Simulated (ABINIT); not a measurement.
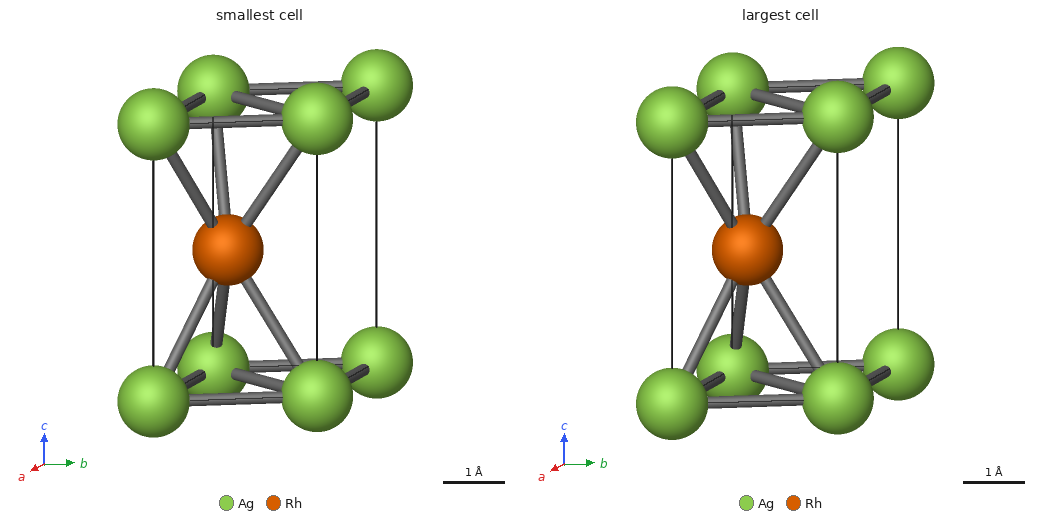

AgRh, space group P-6m2 (No. 187), relaxed (cell and atoms, zero pressure) with four choices of dispersion term on top of PBE; the smallest and the largest of the relaxed conventional cells are drawn to one scale (sticks follow a distance rule). The start was a structure listed in the Materials Project. It needn't be the stable form of this composition.

Alike in all runs: ABINIT 10.8.3 (patched build); functional PBE; potentials JTH PAW PBE v2.0; cutoff 463 eV; k mesh 11 × 11 × 6 on the run's cell of 2 atoms; occupations fermi-dirac, width 0.05 eV; no spin polarisation; no spin-orbit coupling. All runs are metallic.

| level | volume (Å³/atom) | a (Å) | c (Å) |
| --- | --- | --- | --- |
| D3(BJ) | ? | ? | ? |
| D2 | 15.29 | 2.734 | 4.725 |
| D3 | 15.19 | 2.734 | 4.693 |
| none | 15.83 | 2.769 | 4.766 |

What does D3(BJ) give?

Volume 15.22 Å³/atom; a 2.738 Å; c 4.691 Å. That is between D3 and D2 in volume.

Order the levels by the relaxed volume, smallest first.

D3 (15.19 Å³/atom), D3(BJ) (15.22 Å³/atom), D2 (15.29 Å³/atom), none (15.83 Å³/atom). Rows within a few tenths of a per cent can't be told apart.

Caveat: pairwise dispersion terms can overbind metals strongly.

Wall time of the runs with 2 atoms in the input: PBE cell relaxation, 2.2 min; PBE+D2 cell relaxation, 2.7 min; PBE+D3 cell relaxation, 3.1 min; PBE+D3(BJ) cell relaxation, 3.1 min. They ran on one thread of Arm Neoverse V2. Launch command: `abinit run.abi > log 2>&1`. Each time covers all that its run computed. The hosts were shared with other jobs.
